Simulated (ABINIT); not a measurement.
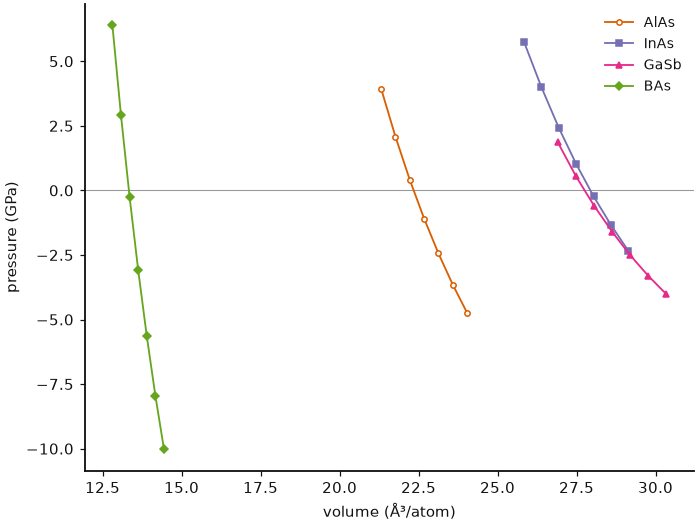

The plot gives the computed pressure against volume, with one curve for each compound, for AlAs, BAs, GaSb and InAs (all in space group F-43m (No. 216)).

Computed with ABINIT 10.8.3: plane-wave DFT, no spin polarisation; energies at scaled volumes of the given cell, shape and fractions fixed, counted from the fit's minimum, third-order Birch-Murnaghan fit. Level: LDA-PZ.

occupations Fermi–Dirac; smearing width 0.05 eV; potentials JTH PAW LDA v2.0 sp.

Settings that differ: AlAs: wave cutoff 544 eV, k mesh 8×8×8; InAs: wave cutoff 408 eV, k mesh 8×8×8; GaSb: wave cutoff 544 eV, k mesh 8×8×8; BAs: wave cutoff 408 eV, k mesh 10×10×10.

Order the curves by fitted equilibrium volume, smallest first.

Answer. BAs 13.339, AlAs 22.347, GaSb 27.755, InAs 27.940 Å³/atom.

Order the curves by fitted bulk modulus, smallest first.

Answer. GaSb 55.4, InAs 61.2, AlAs 75.8, BAs 147.5 GPa.

Keep in mind: pressures at fixed basis lie under the slope of the energies.

Timing: 4 timed runs behind this (LDA-PZ equation of state; inputs of 2 atoms) took 25 s to 2 min of wall time each, on one thread of AMD EPYC 9R45 (Zen 5) or Arm Neoverse V1. Launch command: `abinit run.abi > log 2>&1`. The hosts were shared, so the times are rough.
